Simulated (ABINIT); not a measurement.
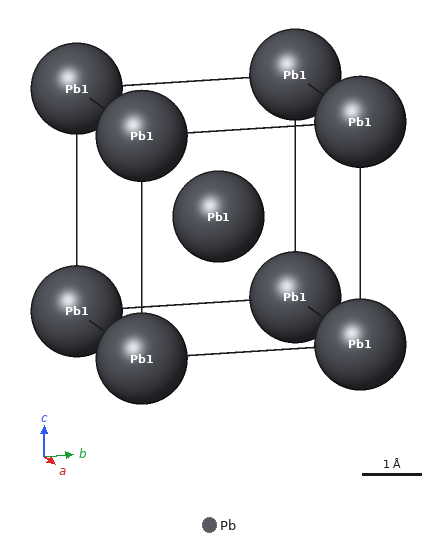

**Figure 1.** The structure as given in the input (spheres-only view of the cell 2 times as large as that of the calculation, set on its symmetry axes, seen slightly off an axis; atoms are numbered from 1 in the order of the input). An atom can appear more than once, as a periodic image.

Phonon bands calculation of Pb (part 1 of 3)

- system: Pb (Im-3m, 1 atom in the cell)
- method: Kohn-Sham DFT of a periodic cell, PBEsol, JTH PAW PBE v2.0, no spin polarisation (ABINIT 10.8.3)

The structure derives from a Materials Project entry.

**Output**
```
.Version 10.8.3 of ABINIT
 DATASET    1 : space group Im -3 m (#229); Bravais cI (body-center cubic)
================================================================================
 Values of the parameters that define the memory need for DATASET  1.
     intxc =       0    ionmov =       0      iscf =      17    lmnmax =      18
     lnmax =       6     mgfft =      30  mpssoang =       3    mqgrid =    3001
     natom =       1  nloc_mem =       2    nspden =       1   nspinor =       1
    nsppol =       1      nsym =      48    n1xccc =       1    ntypat =       1
    occopt =       3   xclevel =       2
       mpw =         993          nfft =       27000          nkpt =          29
 PAW method is used; the additional fine FFT grid is defined by:
   mgfftf=        40    nfftf =     64000
================================================================================
================================================================================

 DATASET    2 : space group Im -3 m (#229); Bravais cI (body-center cubic)
================================================================================
 Values of the parameters that define the memory need for DATASET  2 (RF).
     intxc =       0      iscf =       7    lmnmax =      18     lnmax =       6
     mgfft =      30  mpssoang =       3    mqgrid =    3001     natom =       1
  nloc_mem =       2    nspden =       1   nspinor =       1    nsppol =       1
      nsym =      48    n1xccc =       1    ntypat =       1    occopt =       3
   xclevel =       2
      nfft =       27000          nkpt =         260
================================================================================
================================================================================

 DATASET    3 : space group Im -3 m (#229); Bravais cI (body-center cubic)
================================================================================
 Values of the parameters that define the memory need for DATASET  3 (RF).
     intxc =       0      iscf =       7    lmnmax =      18     lnmax =       6
     mgfft =      30  mpssoang =       3    mqgrid =    3001     natom =       1
  nloc_mem =       2    nspden =       1   nspinor =       1    nsppol =       1
      nsym =      48    n1xccc =       1    ntypat =       1    occopt =       3
   xclevel =       2
      nfft =       27000          nkpt =         512
================================================================================
================================================================================

 DATASET    4 : space group Im -3 m (#229); Bravais cI (body-center cubic)
================================================================================
 Values of the parameters that define the memory need for DATASET  4 (RF).
     intxc =       0      iscf =       7    lmnmax =      18     lnmax =       6
     mgfft =      30  mpssoang =       3    mqgrid =    3001     natom =       1
  nloc_mem =       2    nspden =       1   nspinor =       1    nsppol =       1
      nsym =      48    n1xccc =       1    ntypat =       1    occopt =       3
   xclevel =       2
      nfft =       27000          nkpt =         512
================================================================================
================================================================================

--------------------------------------------------------------------------------
------------- Echo of variables that govern the present computation ------------
--------------------------------------------------------------------------------
 -outvars: echo values of preprocessed input variables --------
            acell      6.3787355323E+00  6.3787355323E+00  6.3787355323E+00 Bohr
              amu      2.07200000E+02
          chkprim           0
      chksymtnons           0
             ecut      2.20000000E+01 Hartree
           ecutsm      5.00000000E-01 Hartree
           getwfk1          0
           getwfk2          1
           getwfk3          1
           getwfk4          1
             iscf1         17
             iscf2          7
             iscf3          7
             iscf4          7
                       outvar_i_n : Printing only first  50 k-points.
              ixc     -116133
           jdtset        1    2    3    4
                       outvar_i_n : Printing only first  50 k-points.
           kptopt1          1
           kptopt2          2
           kptopt3          3
           kptopt4          3
         kptrlatt        8    0    0      0    8    0      0    0    8
          kptrlen      5.10298843E+01
            natom           1
            nband1         15
            nband2         15
            nband3         15
            nband4         15
           nbdbuf1          4
           nbdbuf2          2
           nbdbuf3          2
           nbdbuf4          2
           ndtset           4
            ngfft          30      30      30
          ngfftdg          40      40      40
             nkpt1         29
             nkpt2        260
             nkpt3        512
             nkpt4        512
            nline1          6
            nline2          4
            nline3          4
            nline4          4
             nqpt1          0
             nqpt2          1
             nqpt3          1
             nqpt4          1
            nstep          80
             nsym          48
           ntypat           1
                       prtocc : prtvol=0, do not print more k-points.
                       prtocc : prtvol=0, do not print more k-points.
                       prtocc : prtvol=0, do not print more k-points.
           occopt           3
        optdriver1          0
        optdriver2          1
        optdriver3          1
        optdriver4          1
        pawecutdg      4.40000000E+01 Hartree
         pawxcdev           0
           prtden           0
        prtebands           0
           prteig           0
            prtwf1          1
            prtwf2          0
            prtwf3          0
            prtwf4          0
              qpt1     0.00000000E+00  0.00000000E+00  0.00000000E+00
              qpt2     0.00000000E+00  0.00000000E+00  0.00000000E+00
              qpt3     5.00000000E-01  0.00000000E+00  0.00000000E+00
              qpt4     5.00000000E-01  5.00000000E-01  5.00000000E-01
           rfphon1          0
           rfphon2          1
           rfphon3          1
           rfphon4          1
            rprim     -5.7735026920E-01  5.7735026920E-01  5.7735026920E-01
                       5.7735026920E-01 -5.7735026920E-01  5.7735026920E-01
                       5.7735026920E-01  5.7735026920E-01 -5.7735026920E-01
          spgroup         229
           tolsym      1.00000000E-06
           tolvrs1     1.00000000E-11
           tolvrs2     1.00000000E-08
           tolvrs3     1.00000000E-08
           tolvrs4     1.00000000E-08
           tolwfr1     1.00000000E-14
           tolwfr2     0.00000000E+00
           tolwfr3     0.00000000E+00
           tolwfr4     0.00000000E+00
           tsmear      7.34986444E-03 Hartree
            typat      1
           useylm           1
                       outvars : Printing only first  50 k-points.
            znucl       82.00000

================================================================================

 chkinp: Checking input parameters for consistency, jdtset=   1.

 chkinp: Checking input parameters for consistency, jdtset=   2.

 chkinp: Checking input parameters for consistency, jdtset=   3.

 chkinp: Checking input parameters for consistency, jdtset=   4.

================================================================================
== DATASET  1 ==================================================================

--- !DatasetInfo
iteration_state: {dtset: 1, }
dimensions: {natom: 1, nkpt: 29, mband: 15, nsppol: 1, nspinor: 1, nspden: 1, mpw: 993, }
cutoff_energies: {ecut:  22.0, pawecutdg:  44.0, }
electrons: {nelect:   1.40000000E+01, charge:   0.00000000E+00, occopt:   3.00000000E+00, tsmear:   7.34986444E-03, }
meta: {optdriver: 0, ionmov: 0, optcell: 0, iscf: 17, paral_kgb: 0, }
...

 Real(R)+Recip(G) space primitive vectors, cartesian coordinates (Bohr,Bohr^-1):
 R(1)= -3.6827647  3.6827647  3.6827647  G(1)=  0.0000000  0.1357676  0.1357676
 R(2)=  3.6827647 -3.6827647  3.6827647  G(2)=  0.1357676  0.0000000  0.1357676
 R(3)=  3.6827647  3.6827647 -3.6827647  G(3)=  0.1357676  0.1357676  0.0000000
 Unit cell volume ucvol=  1.9979375E+02 bohr^3
 Angles (23,13,12)=  1.09471221E+02  1.09471221E+02  1.09471221E+02 degrees

 Coarse grid specifications (used for wave-functions):

 getcut: wavevector=  0.0000  0.0000  0.0000  ngfft=  30  30  30
         ecut(hartree)=     22.000   => boxcut(ratio)=   2.22746

 getcut : COMMENT -
  Note that boxcut > 2.2 ; recall that boxcut=Gcut(box)/Gcut(sphere) = 2
  is sufficient for exact treatment of convolution.
  Such a large boxcut is a waste : you could raise ecut
  e.g. ecut=   27.288714 Hartrees makes boxcut=2

 Fine grid specifications (used for densities):

 getcut: wavevector=  0.0000  0.0000  0.0000  ngfft=  40  40  40
         ecut(hartree)=     44.000   => boxcut(ratio)=   2.10138

--- Pseudopotential description ------------------------------------------------
- pspini: atom type   1  psp file is ./Pb.GGA_PBE-JTH.xml
 Pseudopotential format is: paw10
 basis_size (lnmax)=  6 (lmn_size= 18), orbitals=   0   0   1   1   2   2
 Spheres core radius: rc_sph= 2.40264019
 Shapefunction is BESSEL type: shapef(r,l)=aa(1,l)*jl(q(1,l)*r)+aa(2,l)*jl(q(2,l)*r)
 Radius for shape functions =  2.00872932
 Compensation charge density is not taken into account in XC energy/potential

   3.29629720E+02                                ecore*ucvol(ha*bohr**3)
--------------------------------------------------------------------------------

================================================================================

--- !BeginCycle
iteration_state: {dtset: 1, }
solver: {iscf: 17, nstep: 80, nline: 6, wfoptalg: 10, }
tolerances: {tolwfr: 1.00E-14, tolvrs: 1.00E-11, }
...

     iter   Etot(hartree)      deltaE(h)  residm     nres2
 ETOT  1  -60.426738501475    -6.043E+01 9.790E+00 1.510E+00
 ETOT  2  -61.243735691292    -8.170E-01 5.379E-03 1.517E+00
 ETOT  3  -61.241274461736     2.461E-03 2.169E-03 3.598E-01
 ETOT  4  -61.240495051161     7.794E-04 9.568E-04 2.737E-02
 ETOT  5  -61.240501014500    -5.963E-06 1.109E-04 6.916E-04
 ETOT  6  -61.240507199240    -6.185E-06 7.921E-07 4.085E-04
 ETOT  7  -61.240506239541     9.597E-07 9.228E-07 2.584E-05
 ETOT  8  -61.240506232619     6.923E-09 3.887E-08 3.007E-06
 ETOT  9  -61.240506227613     5.006E-09 7.324E-09 1.931E-08
 ETOT 10  -61.240506228428    -8.145E-10 5.592E-11 2.559E-08
 ETOT 11  -61.240506228375     5.211E-11 3.314E-11 6.266E-09
 ETOT 12  -61.240506228363     1.194E-11 1.890E-11 2.854E-11
 ETOT 13  -61.240506228364    -1.023E-12 2.569E-13 1.264E-12
 ETOT 14  -61.240506228364     7.105E-14 9.991E-15 7.633E-13

 At SCF step   14  max residual=  9.99E-15 < tolwfr=  1.00E-14 AND nres2   =  7.63E-13 < tolvrs=  1.00E-11 =>converged.

 Cartesian components of stress tensor (hartree/bohr^3)
  sigma(1 1)= -3.08216064E-05  sigma(3 2)=  0.00000000E+00
  sigma(2 2)= -3.08216064E-05  sigma(3 1)=  0.00000000E+00
  sigma(3 3)= -3.08216064E-05  sigma(2 1)=  0.00000000E+00

--- !ResultsGS
iteration_state: {dtset: 1, }
comment   : Summary of ground state results
lattice_vectors:
- [ -3.6827647,   3.6827647,   3.6827647, ]
- [  3.6827647,  -3.6827647,   3.6827647, ]
- [  3.6827647,   3.6827647,  -3.6827647, ]
lattice_lengths: [   6.37874,    6.37874,    6.37874, ]
lattice_angles: [109.471, 109.471, 109.471, ] # degrees, (23, 13, 12)
lattice_volume:   1.9979375E+02
convergence: {deltae:  7.105E-14, res2:  7.633E-13, residm:  9.991E-15, diffor: null, }
etotal    :  -6.12405062E+01
entropy   :   0.00000000E+00
fermie    :   2.69774511E-01
cartesian_stress_tensor: # hartree/bohr^3
- [ -3.08216064E-05,   0.00000000E+00,   0.00000000E+00, ]
- [  0.00000000E+00,  -3.08216064E-05,   0.00000000E+00, ]
- [  0.00000000E+00,   0.00000000E+00,  -3.08216064E-05, ]
pressure_GPa:   9.0680E-01
xred      :
- [  0.0000E+00,   0.0000E+00,   0.0000E+00, Pb]
cartesian_forces: # hartree/bohr
- [ -0.00000000E+00,  -0.00000000E+00,  -0.00000000E+00, ]
force_length_stats: {min:   0.00000000E+00, max:   0.00000000E+00, mean:   0.00000000E+00, }
...

 Integrated electronic density in atomic spheres:
 ------------------------------------------------
 Atom  Sphere_radius  Integrated_density
    1        2.40264         11.39532277

================================================================================

 ----iterations are completed or convergence reached----

 Mean square residual over all n,k,spin=   43.020E-16; max=  99.914E-16
 reduced coordinates (array xred) for    1 atoms
       0.000000000000      0.000000000000      0.000000000000
 rms dE/dt=  0.0000E+00; max dE/dt=  0.0000E+00; dE/dt below (all hartree)
    1       0.000000000000      0.000000000000      0.000000000000

 cartesian coordinates (angstrom) at end:
    1      0.00000000000000     0.00000000000000     0.00000000000000

 cartesian forces (hartree/bohr) at end:
    1     -0.00000000000000    -0.00000000000000    -0.00000000000000
 frms,max,avg= 0.0000000E+00 0.0000000E+00   0.000E+00  0.000E+00  0.000E+00 h/b

 cartesian forces (eV/Angstrom) at end:
    1     -0.00000000000000    -0.00000000000000    -0.00000000000000
 frms,max,avg= 0.0000000E+00 0.0000000E+00   0.000E+00  0.000E+00  0.000E+00 e/A
 length scales=  6.378735532300  6.378735532300  6.378735532300 bohr
              =  3.375481475780  3.375481475780  3.375481475780 angstroms
 Fermi (or HOMO) energy (hartree) =   0.26977   Average Vxc (hartree)=  -0.35468
 Eigenvalues (hartree) for nkpt=  29  k points:
 kpt#   1, nband= 15, wtk=  0.00195, kpt=  0.0000  0.0000  0.0000 (reduced coord)
  -0.35417   -0.35417   -0.35417   -0.34471   -0.34471   -0.16571    0.56100    0.56100
   0.56100    0.68601    0.68601    0.68601    0.72142    0.77776    0.77776
      occupation numbers for kpt#   1
   2.00000    2.00000    2.00000    2.00000    2.00000    2.00000    0.00000    0.00000
   0.00000    0.00000    0.00000    0.00000    0.00000    0.00000    0.00000
 prteigrs : prtvol=0 or 1, do not print more k-points.

--- !EnergyTerms
iteration_state     : {dtset: 1, }
comment             : Components of total free energy in Hartree
kinetic             :  5.05491263106413E+00
hartree             :  1.72353605868663E+01
xc                  : -2.51104111028443E+00
Ewald energy        : -4.84208073767898E+01
psp_core            :  1.64985000812661E+00
local_psp           : -5.64867988807576E+01
PAW spherical_terms :  2.22403832449440E+01
internal            : -6.12381408968308E+01
'-kT*entropy'       : -2.36513896580425E-03
total_energy        : -6.12405060357966E+01
total_energy_eV     : -1.66643906363939E+03
...

--- !EnergyTermsDC
iteration_state     : {dtset: 1, }
comment             : '"Double-counting" decomposition of free energy'
band_energy         : -3.15525946331163E+00
Ewald energy        : -4.84208073767898E+01
psp_core            :  1.64985000812661E+00
xc_dc               : -1.70366658312222E+01
PAW spherical_terms :  5.72474157379841E+00
internal            : -6.12381410893986E+01
'-kT*entropy'       : -2.36513896580425E-03
total_energy_dc     : -6.12405062283644E+01
total_energy_dc_eV  : -1.66643906887943E+03
...

--- !EnergyTermsWithPAWCore
iteration_state     : {dtset: 1, }
comment             : 'Components of total free energy, including PAW core contributions'
Total energy        : -2.08765308349278E+04
Total energy DC     : -2.08765308351204E+04
Total energy (eV)   : -5.68079344025353E+05
Total energy DC (eV): -5.68079344030593E+05
...

 Cartesian components of stress tensor (hartree/bohr^3)
  sigma(1 1)= -3.08216064E-05  sigma(3 2)=  0.00000000E+00
  sigma(2 2)= -3.08216064E-05  sigma(3 1)=  0.00000000E+00
  sigma(3 3)= -3.08216064E-05  sigma(2 1)=  0.00000000E+00

-Cartesian components of stress tensor (GPa)         [Pressure=  9.0680E-01 GPa]
- sigma(1 1)= -9.06802967E-01  sigma(3 2)=  0.00000000E+00
- sigma(2 2)= -9.06802967E-01  sigma(3 1)=  0.00000000E+00
- sigma(3 3)= -9.06802967E-01  sigma(2 1)=  0.00000000E+00

================================================================================
== DATASET  2 ==================================================================

--- !DatasetInfo
iteration_state: {dtset: 2, }
dimensions: {natom: 1, nkpt: 260, mband: 15, nsppol: 1, nspinor: 1, nspden: 1, mpw: 993, }
cutoff_energies: {ecut:  22.0, pawecutdg:  44.0, }
electrons: {nelect:   1.40000000E+01, charge:   0.00000000E+00, occopt:   3.00000000E+00, tsmear:   7.34986444E-03, }
meta: {optdriver: 1, rfphon: 1, }
...

 mkfilename : getwfk/=0, take file _WFK from output of DATASET   1.
```

Cost: the ABINIT run behind this took 5.5 min (wall time) on 4 MPI ranks of AMD EPYC 7R43 (Zen 3). The host was shared with other jobs.
